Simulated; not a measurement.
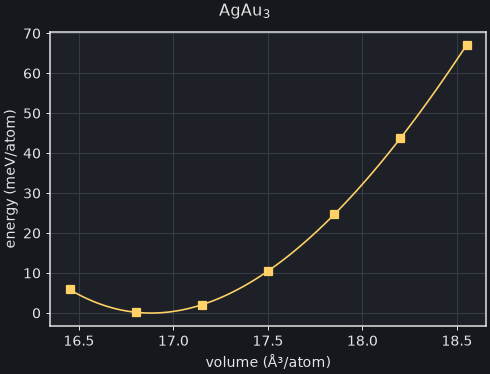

The figure shows the energy against volume for AgAu₃, space group I4/mmm (No. 139).

The given structure:
```xyz
4
Lattice="-2.0525 2.0525 4.1544 2.0525 -2.0525 4.1544 2.0525 2.0525 -4.1544" Properties=species:S:1:pos:R:3 pbc="T T T"
Au    0.0000    0.0000    4.1544
Au    2.0525    0.0000    2.0772
Au    0.0000    2.0525    2.0772
Ag    0.0000    0.0000    0.0000
```

Calculation: all-electron LAPW DFT, no spin polarisation; energies at scaled volumes of the given cell, shape and fractions fixed, counted from the fit's minimum, third-order Birch-Murnaghan fit. Level: PBEsol.

- k mesh: 9×9×9
- occupations: Fermi–Dirac
- smearing width: 0.05 eV
- potentials: all electron LAPW, scalar relativistic
- program settings: basis error eV/atom 0.001

From this curve and the settings, what does the calculation give for the pressure at the same points?

The pressure falls from 4.51 GPa at volume 16.45 Å³/atom to −11.54 GPa at 18.55 Å³/atom, and changes sign near 16.89 Å³/atom.

```csv
volume (Å³/atom),pressure (GPa)
16.45,4.51
16.80,0.80
17.15,-2.43
17.50,-5.23
17.85,-7.65
18.20,-9.75
18.55,-11.54
```

Caveats: spin-orbit coupling left out, heavy elements; the atomic fractions, and in a volume scan the shape, are frozen while scaling, which makes layered, chain and framework solids too stiff.

Cost: the PBEsol equation of state behind this (4 atoms in its input) took 11 min (wall time) on 2 threads of Intel Xeon Platinum 8259CL (Skylake/Cascade Lake). The host was shared, so the time is rough. The program was a development build.
